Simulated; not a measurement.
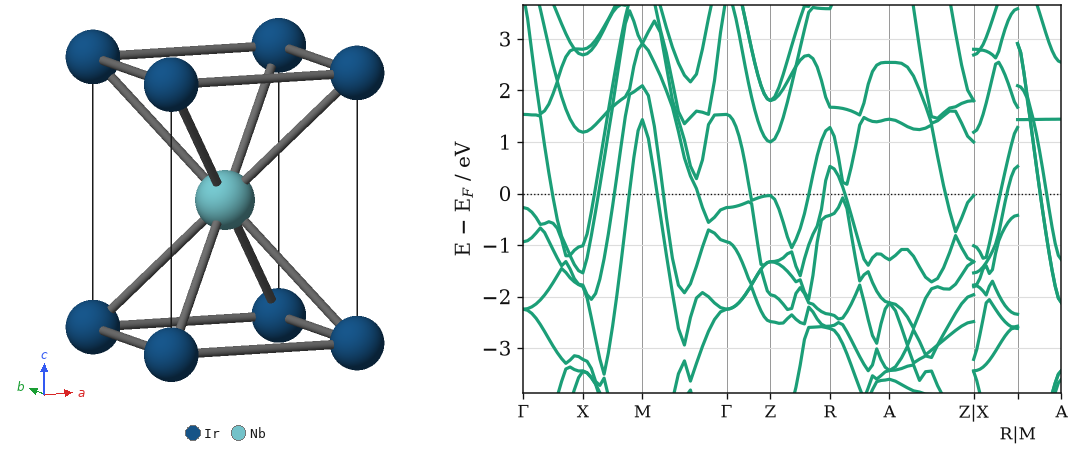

Band structure, beside the structure. Energies are counted from the Fermi level.

Input of the run:

```yaml
crystal:
  lattice:
    - [2.850347435, 0.0, 0.0]
    - [0.0, 2.850347435, 0.0]
    - [0.0, 0.0, 3.861]
  atoms:
    - { symbol: Ir, position: [0.0, 0.0, 0.0] }
    - { symbol: Nb, position: [0.5, 0.5, 0.5] }
hamiltonian:
  xc: rpbe
  pseudopotentials: { kind: paw }
kpoints:
  mp_grid: { grid: [9, 9, 7] }
  band_path:
    path:
      - [[0.0, 0.0, 0.0], [0.0, 0.5, 0.0], [0.5, 0.5, 0.0], [0.0, 0.0, 0.0], [0.0, 0.0, 0.5], [0.0, 0.5, 0.5], [0.5, 0.5, 0.5], [0.0, 0.0, 0.5]]
      - [[0.0, 0.5, 0.0], [0.0, 0.5, 0.5]]
      - [[0.5, 0.5, 0.0], [0.5, 0.5, 0.5]]
    npoints: 14
scf:
  occupations: { method: fermi_dirac, width: 0.05 }
  n_extra_bands: 6
output:
  forces: true
  stress: true
  eigenvalues: true
  fatbands: true
```

System: NbIr, space group P4/mmm (No. 123), 2 atoms in the cell.

Method: RPBE, built-in PAW, no spin polarisation, no spin-orbit coupling, 9×9×7 k mesh, 420 eV cutoff, Fermi-Dirac smearing of 0.05 eV.

> Metal, semiconductor or insulator?

A metal: bands cross the Fermi level along this path.

Spin-orbit coupling is left out, which matters for Ir. The PAW data sets were made with another functional. The cell is at 10 GPa in this functional. Bands are joined in order of energy, so crossings between the computed points show as kinks or gaps.

The RPBE band structure behind this (2 atoms in its input) took 2.2 s on 2 threads of Arm Neoverse V2, with a peak memory of 0.32 GiB. Launch command: `dft run input.yaml --threads 2 --pin off --max-ram 5632MiB --backend cpu --events-out ev --progress --plain --runs-dir out`. The host was shared, and the program was a development build.
